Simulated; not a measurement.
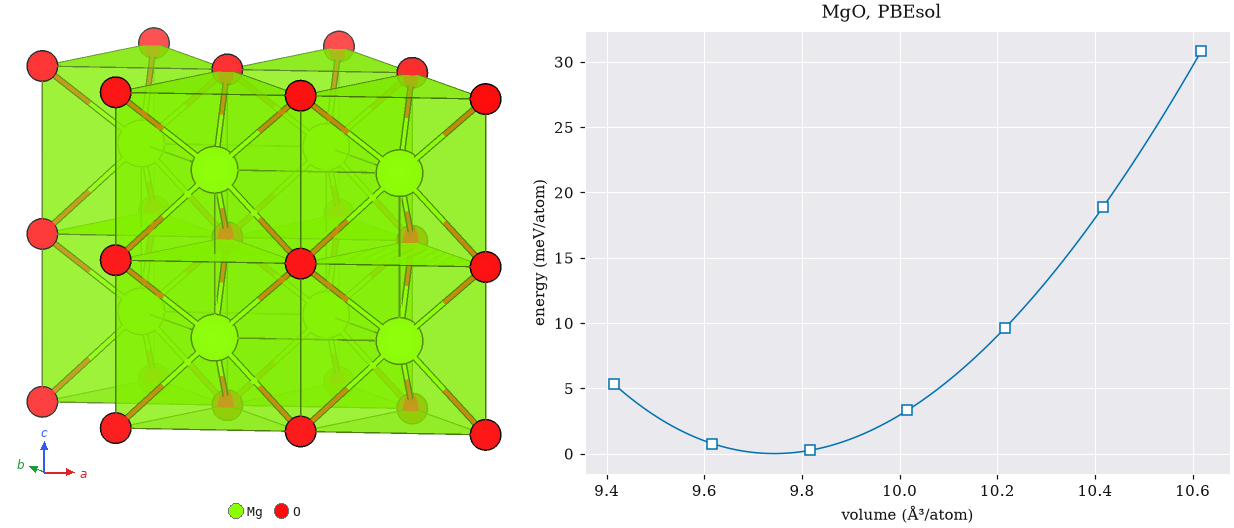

The figure shows the energy against volume for MgO, space group P-6m2 (No. 187). The conventional cell is drawn beside the plot.

Cell as given: a = 2.938 Å, b = 2.938 Å, c = 2.680 Å, α = 90.00°, β = 90.00°, γ = 120.00°; 2 atoms.

Computed with an electronic-structure code: all-electron LAPW DFT, no spin polarisation; energies at scaled volumes of the given cell, shape and fractions fixed, counted from the fit's minimum, third-order Birch-Murnaghan fit. Level: PBEsol.

- k mesh: 10×10×10
- occupations: Fermi–Dirac
- smearing width: 0.05 eV
- potentials: all electron LAPW, scalar relativistic
- program settings: basis error eV/atom 0.001

This calculation gives: equilibrium volume 9.74 Å³/atom and bulk modulus 146 GPa.

Now the level changes from PBEsol to r2SCAN. How do these quantities change?

The equilibrium volume falls from 9.74 to 9.65 Å³/atom (−0.9 %) and the bulk modulus rises from 146 to 155 GPa (+6.2 %).

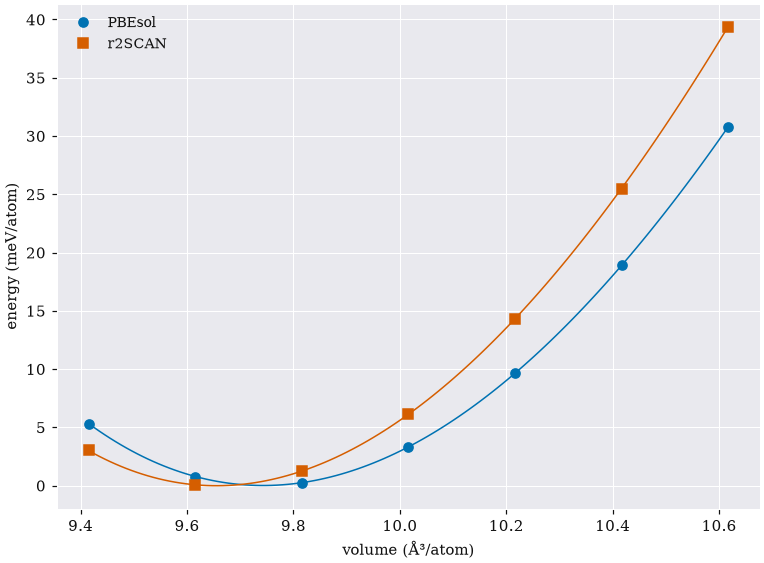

The two results together.

For both, limits of the calculation: the atomic fractions, and in a volume scan the shape, are frozen while scaling, which makes layered, chain and framework solids too stiff.

V0 and the bulk modulus come from third-order Birch–Murnaghan fits.

Wall times with 2 atoms in the input: PBEsol equation of state, 57 s; r2SCAN equation of state, 70 s. They ran on one thread of Intel Xeon Platinum 8488C (Sapphire Rapids). Each time covers all that its run computed. The hosts were shared, so the times are rough. The program was a development build.
